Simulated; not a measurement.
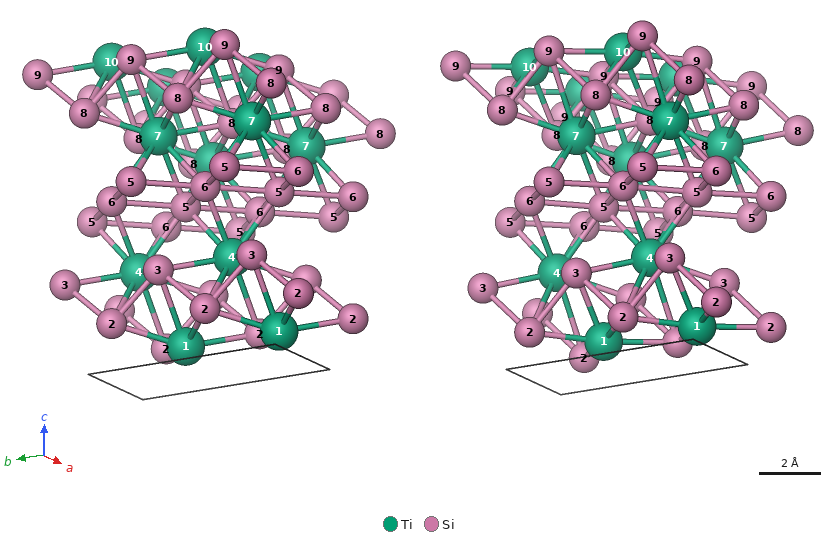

Two geometries of a slab of composition Ti2Si3 (cut from the Cmcm phase), drawn at one scale. One is the start of a relaxation, the other its converged end. A ball-and-stick model of the 1 × 2 repeat of the cell, outlined in the plane, without the vacuum, seen from a free direction.

Method: DFT r2SCAN, scalar-relativistic, plane waves, PAW. (plane-wave cutoff 500 eV; k-point mesh 10 × 10 × 1; occupations gaussian; smearing width 0.1 eV; no spin polarisation; dipole correction; atoms relaxed in a fixed cell; force threshold 0.02 eV/Å; at most 60 steps)

### Which geometry has the lower energy?

The right one is the relaxed one. Case: (0 1 0) slab, atoms relaxed. The slab is the (0 1 0) face of TiSi2. The energy falls by 0.573 eV per cell of the calculation in 6 geometry steps. Largest force component: 1.4 eV/Å at the start, 0.0021 eV/Å at the end. The largest moves relative to the structure's centre, 0.29 Å, are those of Si2 and Si9. Si2 goes along the normal (−c). By element the largest moves are Si 0.29 Å, Ti 0.17 Å. The cell doesn't change. Among the contacts that change: Si2–Ti4 2.806 → 3.030 Å, Si8–Ti10 2.806 → 2.596 Å, Ti1–Ti4 3.309 → 3.156 Å, Si2–Si3 2.379 → 2.507 Å. Among the angles between lasting bonds that change: Si2–Ti1–Si2 152.8° → 173.5°, Si2–Ti1–Si3 104.3° → 115.8°, Si3–Ti1–Si3 77.9° → 85.6°. The run took 14 min on 1 thread of Arm Neoverse V2, on a shared host, peak memory 1.3 GiB.
